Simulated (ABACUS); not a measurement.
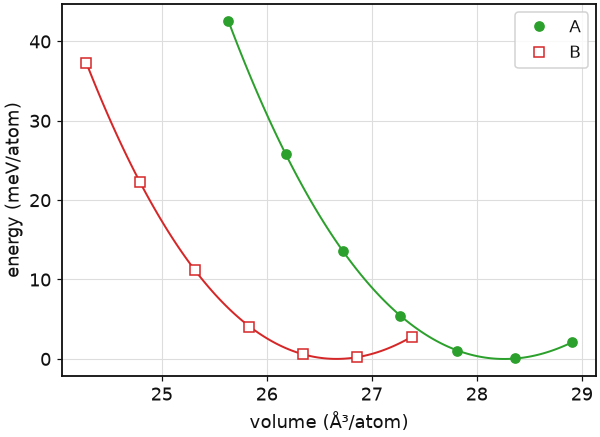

The figure compares two calculations of the energy against volume, each curve from its own zero. The first is for CaSe, space group Fm-3m (No. 225).

The cell holds 2 atoms.

Calculation (ABACUS 3.10.1): DFT in plane waves or numerical atomic orbitals with pseudopotentials, no spin polarisation; energies at scaled volumes of the given cell, shape and fractions fixed, counted from the fit's minimum, third-order Birch-Murnaghan fit. Level: PBE.

k mesh 8×8×8; occupations Fermi–Dirac; smearing width 0.05 eV; potentials PseudoDojo NC SR 0.4.1 PBE standard; wave cutoff 1361 eV; density cutoff 5442 eV; program settings basis DZP.

In the second, Ca is replaced by Sn on all its sites, which gives SnSe in the same structure.

Which of A and B is the second calculation, and what did the change do?

A. The equilibrium volume rises from 26.66 to 28.26 Å³/atom (+6.0 %) and the bulk modulus falls from 48.4 to 47.5 GPa (−1.9 %).

For both, limits of the calculation: home made orbitals.

V0 and the bulk modulus come from third-order Birch–Murnaghan fits.

Cost: 16 timed runs behind this (PBE equation of state; inputs of 2 atoms) needed 4.8 to 54 s of wall time each (median 7.2 s), on 4 MPI ranks of AMD EPYC 7B13 (Zen 3) or Intel Xeon at 2.6 GHz (Ice Lake). Launch command: `OMP_NUM_THREADS=1 mpirun -np 4 abacus > log`. The hosts were shared with other jobs.
